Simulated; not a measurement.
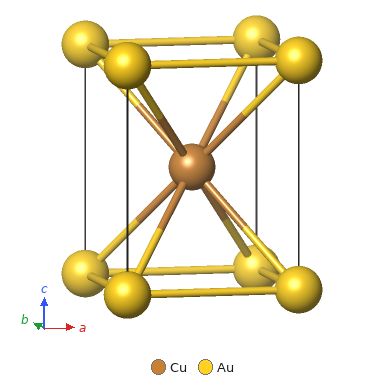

System: CuAu, space group P4/mmm (No. 123). The picture shows the cell.

The given structure:
```xyz
2
Lattice="2.8000 0.0000 0.0000 0.0000 2.8000 0.0000 0.0000 0.0000 3.6700" Properties=species:S:1:pos:R:3 pbc="T T T"
Cu    1.4000    1.4000    1.8350
Au    0.0000    0.0000    0.0000
```

Computed with an electronic-structure code: one atom of a crystal moved over a plane, all else fixed, by plane-wave density functional theory with PAW datasets, free energies less that of the undisturbed cell. Level: PBEsol, no spin polarisation.

```tsv
setting	value
wave cutoff	420 eV
k mesh	18×18×14
occupations	Gaussian
smearing width	0.15 eV
k shift	(0, 0, 0) (mesh steps)
start	as given
moved atom	2
direction 1	(0, 1, 0) (Cartesian unit vector)
direction 2	(0, 0, 1) (Cartesian unit vector)
```

What does the calculation give for the map of the energy change over displacement d2 and displacement d1? The grid: displacement d2 −0.3, −0.15, 0, 0.15, 0.3 Å; displacement d1 −0.3, −0.15, 0, 0.15, 0.3 Å.

At the origin the energy is lower than all eight neighbouring grid points, so a minimum lies at or close to the given structure. The energy change is least, 0.0000 eV/cell, at displacement d2 of 0 Å and displacement d1 of 0 Å, and largest, 0.5682 eV/cell, at displacement d2 of −0.3 Å and displacement d1 of −0.3 Å (and at equivalent points). Near the origin the softest direction lies along displacement d1; the curvature across the valley is 2.0 times that along it.

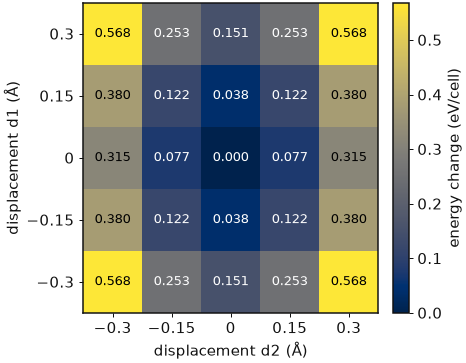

Note: reference crystal is not relaxed.

Run times: 9 of the runs behind this (PBEsol single point; inputs of 2 atoms) took 16 to 81 s of wall time each (median 38 s), on one thread of Arm Neoverse V2. Launch command: `dft run input.yaml --threads 1 --pin off --max-ram 2560MiB --backend cpu --events-out ev --progress --plain --runs-dir out`. The hosts were shared, so the times are rough. The program was a development build.
